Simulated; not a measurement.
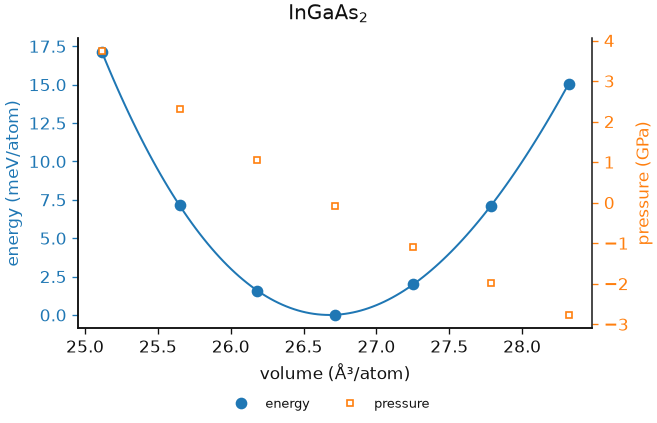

**Figure.** Energy and pressure against volume for InGaAs₂, space group R3m (No. 160).

A third-order Birch–Murnaghan fit gives V0 = 26.68 Å³/atom, B0 = 53.5 GPa and B′ = 4.8. The energy is 17.16 meV/atom at volume 25.11 Å³/atom and 15.07 meV/atom at 28.32 Å³/atom; the lowest computed point is at volume 26.72 Å³/atom (0.01 meV/atom), and no other minimum shows. The pressure falls from 3.73 GPa at volume 25.11 Å³/atom to −2.77 GPa at 28.32 Å³/atom, and changes sign near 26.68 Å³/atom.

Computed with an electronic-structure code: plane-wave DFT, no spin polarisation; energies at scaled volumes of the given cell, shape and fractions fixed, counted from the fit's minimum, third-order Birch-Murnaghan fit. Level: PBE.

k mesh 7×7×7; occupations Fermi–Dirac; smearing width 0.05 eV; potentials built-in PAW; wave cutoff 420 eV; density cutoff 1680 eV.

Cell as given: a = 7.320 Å, b = 7.320 Å, c = 7.320 Å, α = 33.58°, β = 33.58°, γ = 33.58°; 4 atoms.

Note: the atomic fractions, and in a volume scan the shape, are frozen while scaling, which makes layered, chain and framework solids too stiff.

The PBE equation of state behind this (4 atoms in its input) took 26 s of wall time on 2 threads of Intel Xeon Platinum 8581C (Emerald Rapids). The host was shared, so the time is rough. The program was a development build.
